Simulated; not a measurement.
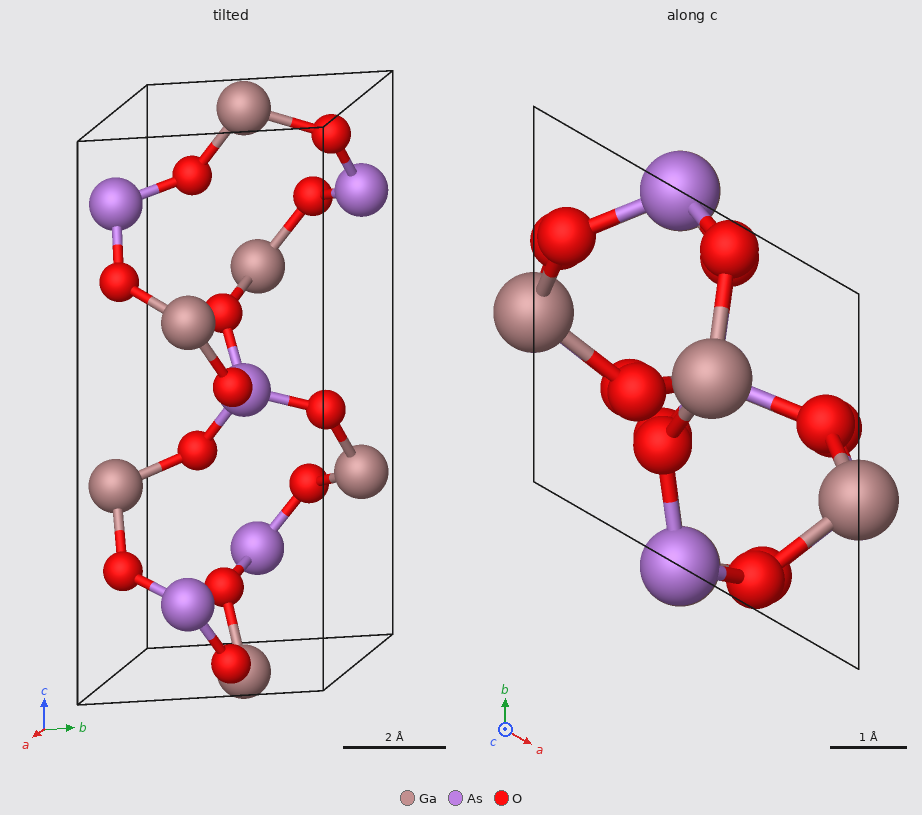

This ball-and-stick model is shown slightly off an axis and along the c axis. The conventional unit cell is outlined; an atom on or near a face, edge or corner is repeated at each equivalent position.

GaAsO4, space group P3_121 (No. 152), a = 4.998 Å, b = 4.998 Å, c = 11.438 Å, α = 90.00°, β = 90.00°, γ = 120.00°. The initial geometry was a structure listed in the Materials Project. Earlier steps of the study may have refined or changed the cell and positions. It was the input of a calculation with the program.

This one geometry was computed with an electronic-structure code (DFT, plane waves, PAW) at five levels of theory: PBE, HSE06, PBE with spin-orbit coupling, r2SCAN and PBE0. It was relaxed beforehand with r2SCAN.

**Which level gives the highest pressure at this volume, and what does that say about its equilibrium volume?**

Highest: PBE (6.5 GPa) and PBE with spin-orbit coupling (6.5 GPa), which points to the largest equilibrium volume. Lowest, with the smallest volume: HSE06 (-0.1 GPa), r2SCAN (0.0 GPa) and PBE0 (-0.2 GPa). Levels within 0.5 GPa of each other can't be told apart.

**How does the band gap change with the level of theory?**

PBE with spin-orbit coupling: a gap of 3.52 eV, indirect; PBE: a gap of 3.52 eV, indirect; r2SCAN: a gap of 4.14 eV, indirect; HSE06: a gap of 5.41 eV, indirect; PBE0: a gap of 6.15 eV, indirect.

**Collect the results in a table.**

| level | cutoff (eV) | k-mesh of the run's cell | gap (eV) | pressure (GPa) |
| --- | --- | --- | --- | --- |
| PBE | 420 | 6×6×2 | 3.52 | 6.5 |
| HSE06 | 420 | 6×6×2 | 5.41 | -0.1 |
| PBE with spin-orbit coupling | 420 | 6×6×2 | 3.52 | 6.5 |
| r2SCAN | 500 | 6×6×2 | 4.14 | 0.0 |
| PBE0 | 420 | 6×6×2 | 6.15 | -0.2 |

Gaps are taken on the k-mesh or band path of each run.

Time and hardware: 5 timed runs behind this (inputs of 18 atoms) took 9.8 s to 3.7 min of wall time each (median 11 s), on one NVIDIA H100 GPU, with 2 threads of AMD EPYC 7R13 (Zen 3). Among them: PBE band structure, 9.8 s; r2SCAN single point, 9.8 s; HSE06 single point, 3.5 min; PBE0 single point, 3.7 min. The times give a sense of scale, and aren't a controlled comparison. The hosts were shared, and the program was a development build.
